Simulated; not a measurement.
**A point defect in HfS3: densities and their changes**

Supercell: a = 10.54 Å, b = 11.65 Å, c = 12.54 Å, α = 105.56°, β = 96.27°, γ = 111.39°.

The calculation used DFT PBE, scalar-relativistic, plane waves, PAW.

Core electrons are frozen (PAW), so the maps are meaningful between the atoms, not at the nuclei.

### 1. The defect

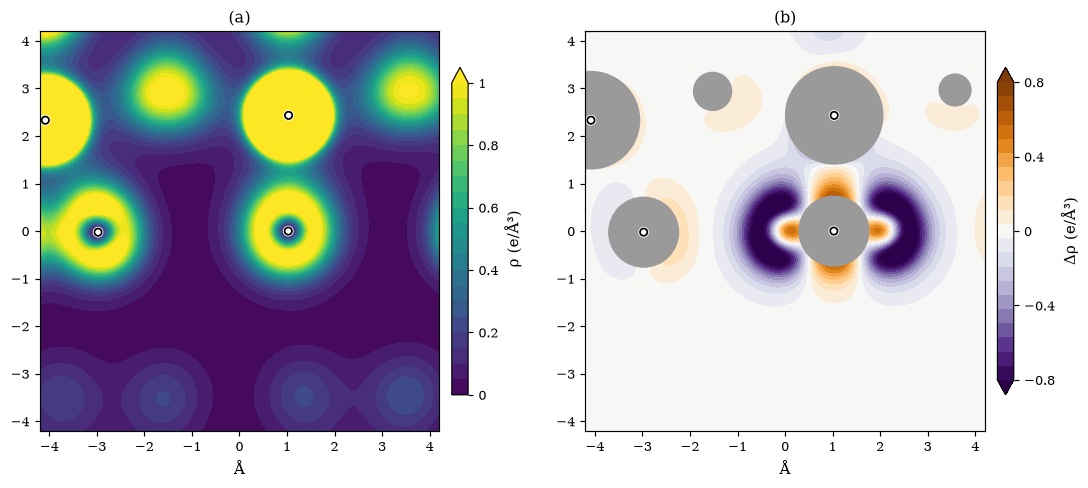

A point defect in HfS3, in a 64-site supercell (relaxed): (a) valence pseudo-density and (b) its difference from the perfect crystal, on a plane through the defect site (centre) and two of its neighbours; periodic copies of the defect may show near the edges. Circles mark nuclei; grey discs cover the cores in (b).

Host space group P2_1/m; k mesh 1×1×1 (Γ alone, too coarse to place levels well against the band edges), Gaussian smearing of 0.05 eV; spin-polarised. The host cell comes from a database of computed structures, not from a measurement. The defect started at one place with small seeded moments; other sites and spin states weren't tried.

Q: Which defect is it: interstitial H, interstitial Li or a sulfur vacancy?

A: A sulfur vacancy: the site holds no atom, and the density that its bonds or shells gave is missing. Counted by group (filled d shells left out), the cell holds 6 valence electrons fewer than the perfect one, and no moment.

### 2. States near the Fermi level

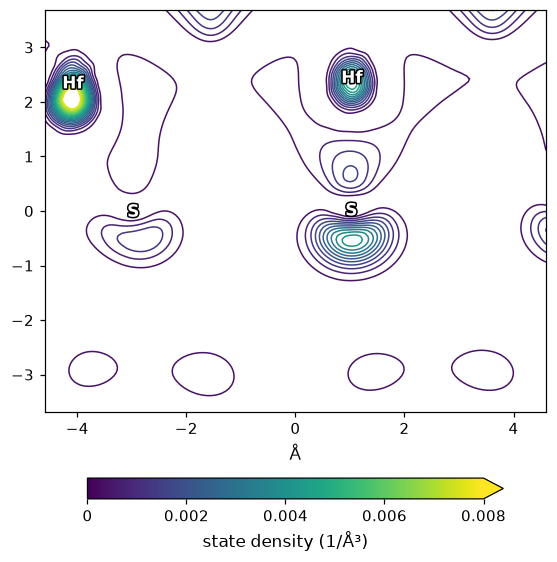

A sulfur vacancy in HfS3 (64-site supercell, relaxed). Density of the Kohn–Sham states between +0.60 and +0.66 eV from the Fermi level (set midway between the highest filled and lowest empty level), scaled to one electron: a map on a plane through the defect site (centre) and two of its neighbours; periodic copies of the defect may show near the edges.

Q: Describe this state.

A: The summed density of these states is spread over much of the cell: under 10 % lies on the one atoms within 1.2 Å of the site, out of 63. Shares are sums over atomic cells sized by the Bader volumes. Projected on a minimal set of atomic orbitals, a measure other than the cells, its character is Hf 5d (70 %), S 3p (15 %) and Hf 6s (15 %). The window holds 2 spin-orbitals, empty. The perfect supercell's gap on this k mesh is 1.2 eV (semilocal functionals narrow gaps, and a coarse mesh can miss the band edges).

### 3. Changing the charge

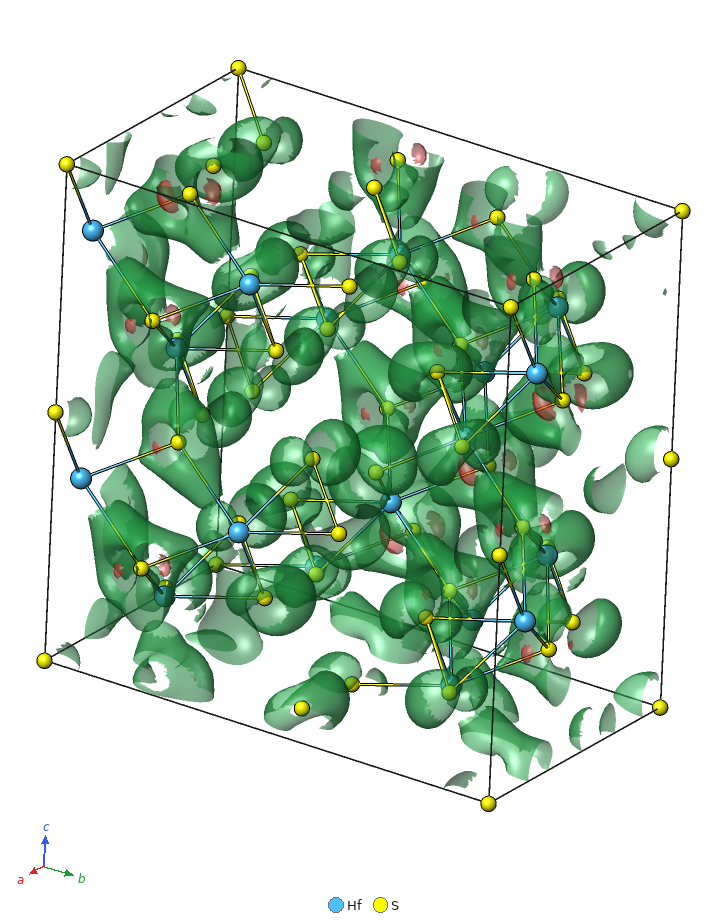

A sulfur vacancy in HfS3 (64-site supercell, charge +1 at the neutral defect's positions). Change of density from the neutral defect, for each electron removed, positive where density is lost: green surfaces at +0.0015 and red ones at −0.0015 1/Å³, in the supercell (defect at the centre) seen slightly off an axis (the regions close to the nuclei are left out). Cores are masked to 1.0 Å (Hf) and 0.7 Å (S).

Host space group P2_1/m; k mesh 1×1×1 (Γ alone, too coarse to place levels well against the band edges), Gaussian smearing of 0.05 eV; spin-polarised; the charge is compensated by a uniform background, with no correction for the cell's size. The host cell comes from a database of computed structures, not from a measurement. The defect started at one place with small seeded moments; other sites and spin states weren't tried.

Q: Where does the charge come from or go?

A: The map is the change of the whole density, so it holds the host's screening as well as the carrier: under 10 % of it stands above the even share that like atoms far from the site hold, and under 10 % lies on the one atoms within 1.2 Å of the site, out of 63.
- Shares are sums over atomic cells sized by the Bader volumes.
- Neither charge state keeps a moment in this calculation; in the one with an odd electron count both spins share partly filled bands, which isn't shown to be the ground state.
- The charged cell has no gap at its Fermi level and the moment changes by less than the charge: the charge is exchanged largely with partly filled bands or levels, so in this small cell it isn't a clean charge state of the defect, whatever the isolated defect does.

Run times: 110 s (neutral defect), 9 s (perfect supercell), 2.2 min (state densities) and 3.2 min (charged defect), on 8 threads of Arm Neoverse V2, with other jobs on the host.
